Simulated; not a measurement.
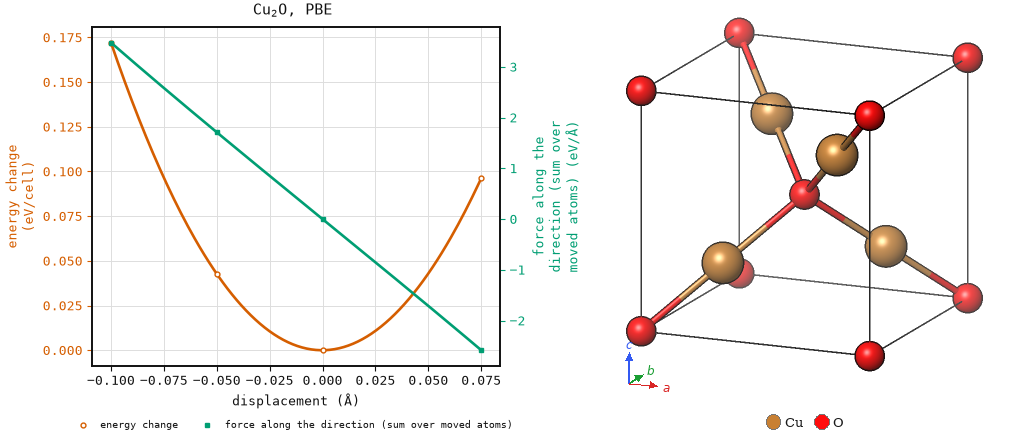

The plot gives the computed energy change and force along the direction (sum over moved atoms) against displacement for Cu₂O, space group Pn-3m (No. 224). The cell is drawn beside the plot.

Starting cell:
```yaml
crystal:
  lattice:
    - [4.29824, 0.00000, 0.00000]
    - [0.00000, 4.29824, 0.00000]
    - [0.00000, 0.00000, 4.29824]
  atoms:
    - { symbol: Cu, position: [0.25000, 0.25000, 0.25000] }
    - { symbol: Cu, position: [0.25000, 0.75000, 0.75000] }
    - { symbol: Cu, position: [0.75000, 0.75000, 0.25000] }
    - { symbol: Cu, position: [0.75000, 0.25000, 0.75000] }
    - { symbol: O, position: [0.00000, 0.00000, 0.00000] }
    - { symbol: O, position: [0.50000, 0.50000, 0.50000] }
```

Computed with an electronic-structure code: all atoms of one element of a crystal moved along a line, all else fixed, by plane-wave density functional theory with PAW datasets, free energies less that of the undisturbed cell; scalar-relativistic. Level: PBE, no spin polarisation.

wave cutoff 420 eV; k mesh 8×8×8; occupations Gaussian; smearing width 0.05 eV; k shift (0, 0, 0) (mesh steps); start relaxed; moved element O; direction (0.5774, 0.5774, 0.5774) (Cartesian unit vector).

Q: Is the starting structure at a minimum along this coordinate?

A: Yes: the energy rises on both sides of the starting structure, which is therefore a minimum along this path.

Q: What does the force along the direction (sum over moved atoms) do across the range?

A: It falls from 3.48 eV/Å at displacement −0.100 Å to −2.58 eV/Å at 0.075 Å, and changes sign near 0.000 Å.

Timing: 4 of the runs behind this (PBE single point; inputs of 6 atoms) needed 21 to 68 s of wall time each, on one thread of Intel Xeon at 2.5 GHz (Skylake/Cascade Lake). Launch command: `dft run input.yaml --threads 1 --pin off --max-ram 2560MiB --backend cpu --events-out ev --progress --plain --runs-dir out`. The hosts were shared, and the program was a development build.
